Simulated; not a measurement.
## GaAs: 5 runs along one coordinate

System: GaAs (2 atoms in the cell).
Method: DFT r2SCAN, scalar-relativistic, plane waves, PAW, no spin polarisation.

The 5 runs differ only in the geometry, by a shift of atoms along one path in a fixed cell. The shift s is measured from run 3: Ga1 moves along the Cartesian direction (0.00, 0.00, 1.00), and As2 with it in fixed proportion. The structure derives from an entry of the Crystallography Open Database.

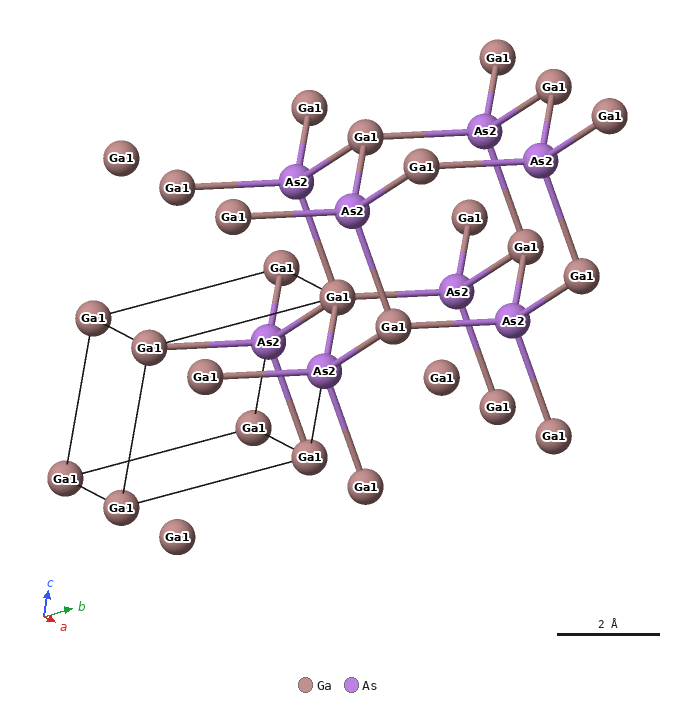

Figure 1. The structure of run 3 (ball-and-stick view of the cell of the calculation, repeated 2 × 2 × 2, seen slightly off an axis; atoms are numbered from 1 in the order of the input). An atom can appear more than once, as a periodic image.

### Input of run 3
```yaml
crystal:
  lattice:
    - [0.0, 2.8332036537, 2.8332036537]
    - [2.8332036537, 0.0, 2.8332036537]
    - [2.8332036537, 2.8332036537, 0.0]
  atoms:
    - { symbol: Ga, position: [0.00264718, 0.00264718, -0.00264718] }
    - { symbol: As, position: [0.7475365003, 0.7475365003, 0.7524634997] }
basis:
  ecutwfc: 500
kpoints:
  mp_grid: { grid: [8, 8, 8] }
hamiltonian:
  xc: r2scan
scf:
  occupations: { method: gaussian, width: 0.05 }
output:
  forces: true
  stress: true
  eigenvalues: true
```

Command:
```bash
dft run input.yaml --threads 2 --pin off --max-ram 5120MiB --backend cpu --events-out ev --progress --plain --runs-dir out
```

Run 2 differs from it as follows:
```diff
-    - { symbol: Ga, position: [0.00264718, 0.00264718, -0.00264718] }
-    - { symbol: As, position: [0.7475365003, 0.7475365003, 0.7524634997] }
+    - { symbol: Ga, position: [-0.0105887199, -0.0105887199, 0.0105887199] }
+    - { symbol: As, position: [0.759853999, 0.759853999, 0.740146001] }
```

### Results, with one run withheld

```csv
run,shift s of Ga1 (Å),"free energy per atom, from the lowest run given (meV)",pressure (GPa),gap on the mesh (eV),force along the path (eV/Å)
1,−0.1350,120.75,1.53,0.41,4.001
2,−0.0750,?,?,?,?
3,0.0000,0.00,0.03,0.87,−0.522
4,0.0300,15.62,0.22,0.71,−1.558
5,0.0750,67.73,0.87,0.51,−3.059
```

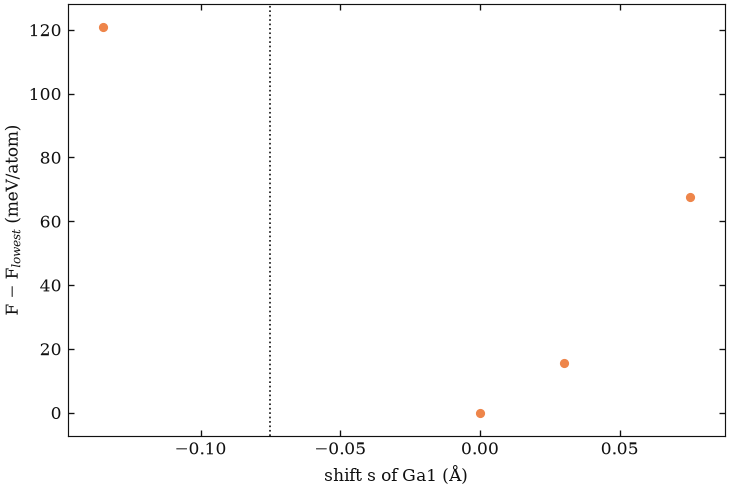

Figure 2. Free energy per atom of the runs given; the dotted line marks run 2.

What should run 2 give?

A quadratic polynomial in the coordinate, fitted to the 4 runs given, misses them by at most 0.05 meV per atom. With x = s + 0.0075, it reads F = −1.439 + 132.67 x + 8556.8 x² (meV per atom). At run 2 it gives 28.59 meV per atom, and the run itself gives 29.23. The slope of the fit gives a force −dF/ds of 2.045 eV/Å along the path (summed over the atoms that move), and the printed forces give 2.068 eV/Å. The fit has its minimum at s = −0.0153 Å. The fit misses that run by 0.64 meV per atom. The gap on the mesh lies between 0.41 eV (run 1) and 0.87 eV (run 3); run 2 has 0.64 eV. These are gaps of this functional on this mesh, which can miss the band edges; they aren't the measured gap.

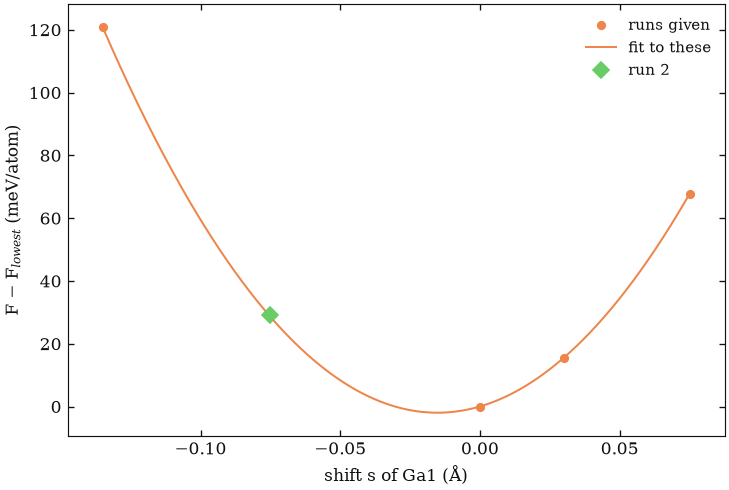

Figure 3. The fit and the withheld run.

### Output, shortened to warnings, some set-up lines, iterations and results (run 2)
```
Basis set: ecut = 500 eV, 1139 PW (Γ), exchange–correlation on 120×120×120 points (64 copies of the dense FFT grid, shifted against one another)
Symmetry: 4 space group operations
k-points: 95 of 512 (time reversal used)
Initial density: superposition of atomic densities (neutral atoms: chi_scale 0, normalization atom), corrected by the library's trained network
[...]
SCF iter   1: F=—  HF=-8655.683011 eV  |F-HF|=—  |Δ(HF+E_count)|=         —  Δρ=7.97e-3  dr2=1.08e-2  dr2_τ=4.38e-3  ethr=1.77e-3  ⟨swp⟩=5.6  Hψ=8366  notcnv=0
SCF iter   2: F=—  HF=-8655.692267 eV  |F-HF|=—  |Δ(HF+E_count)|=   9.26e-3  Δρ=1.67e-3  dr2=1.43e-3  dr2_τ=3.62e-5  ethr=3.84e-5  ⟨swp⟩=2.0  Hψ=4180  notcnv=0
SCF iter   3: F=—  HF=-8655.691878 eV  |F-HF|=—  |Δ(HF+E_count)|=   3.89e-4  Δρ=1.53e-3  dr2=3.92e-4  dr2_τ=3.50e-6  ethr=5.11e-6  ⟨swp⟩=2.0  Hψ=2573  notcnv=0
SCF iter   4: F=—  HF=-8655.692067 eV  |F-HF|=—  |Δ(HF+E_count)|=   1.89e-4  Δρ=3.00e-4  dr2=2.63e-5  dr2_τ=5.01e-7  ethr=1.40e-6  ⟨swp⟩=3.0  Hψ=3158  notcnv=0
SCF iter   5: F=—  HF=-8655.692058 eV  |F-HF|=—  |Δ(HF+E_count)|=   9.28e-6  Δρ=4.98e-5  dr2=1.32e-6  dr2_τ=1.16e-8  ethr=9.41e-8  ⟨swp⟩=2.0  Hψ=3040  notcnv=0
SCF iter   6: F=—  HF=-8655.692057 eV  |F-HF|=—  |Δ(HF+E_count)|=   4.22e-7  Δρ=1.51e-5  dr2=1.35e-7  dr2_τ=2.64e-9  ethr=4.71e-9  ⟨swp⟩=2.0  Hψ=3040  notcnv=0
SCF iter   7: F=-8655.692057 eV  HF=-8655.692057 eV  |F-HF|=3.93e-9  |Δ(HF+E_count)|=   1.51e-8  Δρ=3.66e-6  dr2=8.33e-9  dr2_τ=5.01e-11  ethr=3.57e-10  ⟨swp⟩=4.7  Hψ=6285  …
SCF 1 converged in 7 iterations: F = -8655.692057 eV  dr2 = 8.33e-9
SCF converged after 7 iterations
Free energy (F): -8655.692057 eV
Harris-Foulkes:  -8655.692057 eV  (|F-HF|=3.93e-9)
Internal energy: -8655.692057 eV  (E = F + TS)
E sigma→0 (E₀):  -8655.692057 eV
Fermi energy:    8.489808 eV
--- Per-component energies (eV) ---
  E_band       = -333.609172
  E_kinetic    = 218.500720
  E_local      = -3932.056116  (includes V_loc(G=0)·N_el)
  E_nonlocal   = -242.926153
  E_hartree    = 1982.385554
  E_xc         = -136.579184
  E_vxc        = -143.873266  (∫ρ·V_xc dr)
  E_paw        = -3851.956957  (= ΣΔE_a)
  E_vpaw       = -205.540377  (= ΣTr[D̂ρ^β])
  E_aug_tail   = -0.000046  (compensation charges beyond the density's cutoff)
  E_vtau       = 7.515313  (kinetic-family band-sum trace: ∫τ·v_τ [+ j·A + Jᵃ·Aᵃ] dr)
  E_ewald      = -2690.949398
  E_core_change = -2.110478  (= ΣΔE_core)
  E_smearing   = -0.000000  (= −TS)
  E_closure    = 0.000000  (closes the sum)
  Σ components = -8655.692057   (vs F -8655.692057, Δ=0.00e0)
--- Forces (eV/Å), atoms counted from 1 ---
  atom   1  Ga    -0.00000000     0.00000000     1.07097397
  atom   2  As     0.00000000     0.00000000    -1.07097447
  max |Σ_I F_I| component: 4.99e-7 eV/Å
--- Stress (GPa, compression-positive) ---
        0.544472       2.822253      -0.000000
        2.822253       0.544472       0.000000
        0.000000       0.000000       0.076789
  P = ⅓ Tr σ = 0.3886 GPa (3.886 kbar)
```

Run times: 5 timed runs behind this (r2SCAN single point; inputs of 2 atoms) took 8.9 to 9.3 s of wall time each (median 9 s), on 2 threads of Arm Neoverse V1. The hosts were shared, so the times are rough. The program was a development build.
